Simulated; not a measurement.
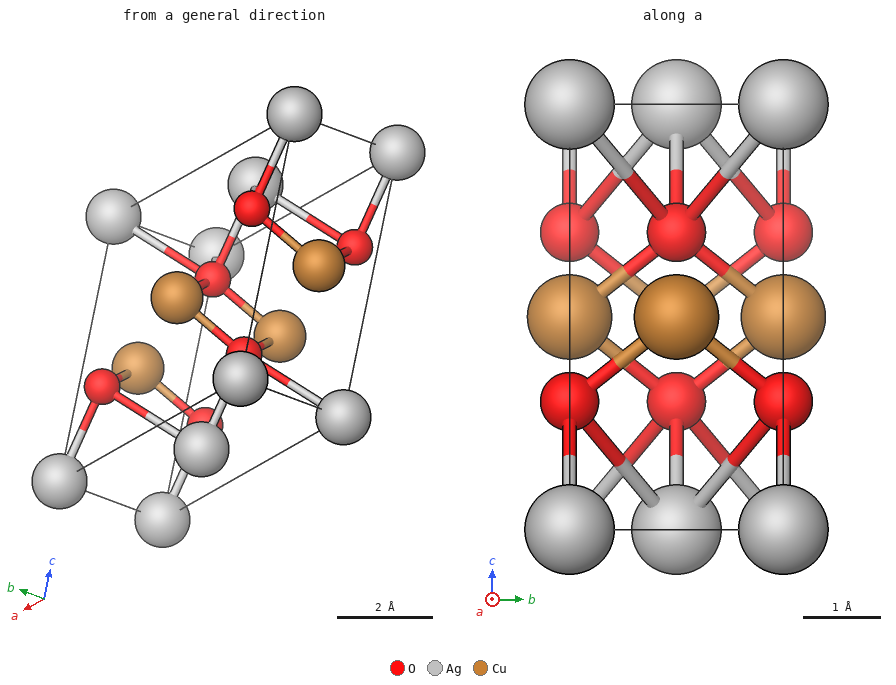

Figure: ball-and-stick view from a general direction and along the a axis. The edges of the conventional unit cell are marked.

The lattice constants are a = 6.076 Å, b = 2.809 Å, c = 5.873 Å, α = 90.00°, β = 107.99°, γ = 90.00°.

Q: Read off the composition.

A: CuAgO₂. The cell holds 2 Cu, 2 Ag, 4 O, counting shared atoms by their share.

Q: What kind of lattice is this?

A: Base-centred monoclinic.

Q: Which space group does it belong to?

A: C2/m (No. 12), with O on 4i, Ag on 2a and Cu on 2d.

The model was built from a structure as deposited in the Crystallography Open Database. Earlier steps of the study may have refined or changed the cell and positions. It was run through an electronic-structure code as a DFT input.

At this level of theory the cell isn't at rest (compressed, at 4 GPa and force components up to 0.6 eV/Å), so its distances can differ from those at equilibrium, the more so the softer the solid.

Cost: the run behind this (4 atoms in its input) took 3 s of wall time on 2 threads of Intel Xeon 6975P-C (Granite Rapids), with a peak memory of 0.55 GiB. The host was shared, so the time is rough. The program was a development build.
